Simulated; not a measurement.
LiPb: several calculations on one system

### One mode

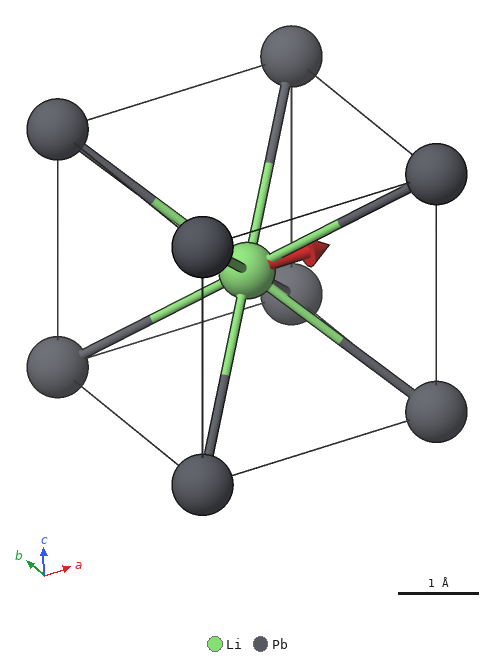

One vibrational mode of crystalline LiPb at the zone centre. Displacements are drawn as red arrows; their common scale and sign are arbitrary. A ball-and-stick model of the conventional cell, seen from a free direction. Lengths and directions refer to the drawn axes.

The calculation used DFT LDA, scalar-relativistic, plane waves, PAW. Set-up: plane-wave cutoff 420 eV; k-point mesh 12 × 12 × 12; occupations fermi dirac; smearing width 0.15 eV; no spin polarisation.

The frequencies depend somewhat on the k-mesh and the smearing.

> Describe the mode and give its frequency.

This is the T₁u mode (triply degenerate; one member of the set is drawn) at 31.9 meV, the only optical level, infrared-active by symmetry. The Pb atoms hardly move; the Li sublattice moves as a whole against them, along a; the kinetic energy is shared as Li 97 %, Pb 3 %. In this calculation the crystal has no gap, so free carriers would screen its infrared response.

### One mode

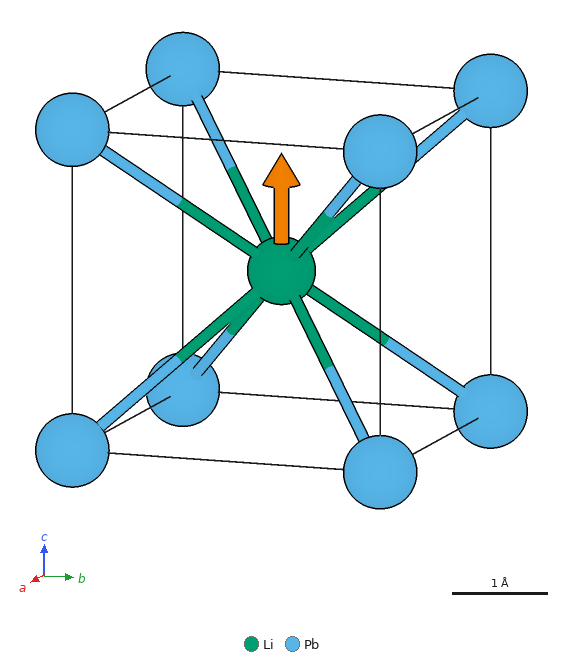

One vibrational mode of solid LiPb at 0.98 times its rest volume at the zone centre. The orange arrows are the displacements of the atoms (eigenvector over the root of the mass), of arbitrary overall length and sign. Style: ball-and-stick. Shown: the conventional cell, slightly off an axis. Lengths and directions refer to the drawn axes.

All numbers below come from DFT LDA, scalar-relativistic, plane waves, PAW.

Input
```yaml
crystal:
  lattice:
    - [2.4341676573, 1.4053673522, 1.9875650899]
    - [-2.4341676573, 1.4053673522, 1.9875650899]
    - [0.0, -2.8107347044, 1.9875650899]
  atoms:
    - { symbol: Li, position: [0.5, 0.5, 0.5] }
    - { symbol: Pb, position: [0.0, 0.0, 0.0] }
basis:
  ecutwfc: 420
kpoints:
  mp_grid: { grid: [12, 12, 12] }
hamiltonian:
  xc: lda
scf:
  occupations: { method: fermi_dirac, width: 0.15 }
output:
  eigenvalues: true
phonons:
  method: dfpt
  eigenvectors: true
```

Command:
```bash
dft run input.yaml --threads 1 --pin off --max-ram 3072MiB --backend cpu --events-out ev --progress --plain --runs-dir out
```

The frequencies depend somewhat on the k-mesh and the smearing.

> Describe the mode and give its frequency.

This is the T₁u mode (triply degenerate; one member of the set is drawn) at 32.8 meV, the only optical level, infrared-active by symmetry. The Pb atoms hardly move; the Li sublattice moves as a whole against them, along c; the kinetic energy is shared as Li 97 %, Pb 3 %. In this calculation the crystal has no gap, so free carriers would screen its infrared response.

### Softest mode

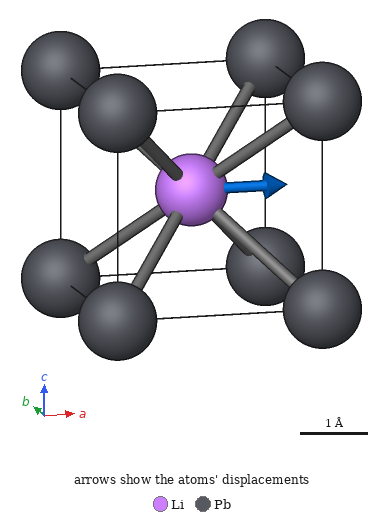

The lowest optical mode of a crystal of LiPb relaxed at 15 GPa, space group Pm-3m (No. 221), at the zone centre. The blue arrows are the displacements of the atoms (eigenvector over the root of the mass), of arbitrary overall length and sign. Style: ball-and-stick. Shown: the conventional cell, slightly off an axis. Lengths and directions refer to the drawn axes.

Computed with DFT LDA, scalar-relativistic, plane waves, PAW. (plane-wave cutoff 420 eV; k-point mesh 14 × 14 × 14; occupations fermi dirac; smearing width 0.15 eV; target pressure 15 GPa; no spin polarisation)

The frequencies depend somewhat on the k-mesh and the smearing.

Is this crystal at a minimum with respect to the drawn distortion?

Answer. Yes: this softest mode has a real frequency, and so have all others here. That speaks for this wave vector alone: the rest of the zone isn't judged here. This is the T₁u mode (triply degenerate; one member of the set is drawn) at 347 cm⁻¹, the only optical level, infrared-active by symmetry. The Pb atoms hardly move; the Li sublattice moves as a whole against them, along a; the kinetic energy is shared as Li 97 %, Pb 3 %. In this calculation the crystal has no gap, so free carriers would screen its infrared response.

Timing: 3 timed runs behind this (LDA phonon) took 18 to 48 s of wall time each, on one thread of Intel Xeon 6975P-C (Granite Rapids). The hosts were shared, so the times are rough. The program was a development build.
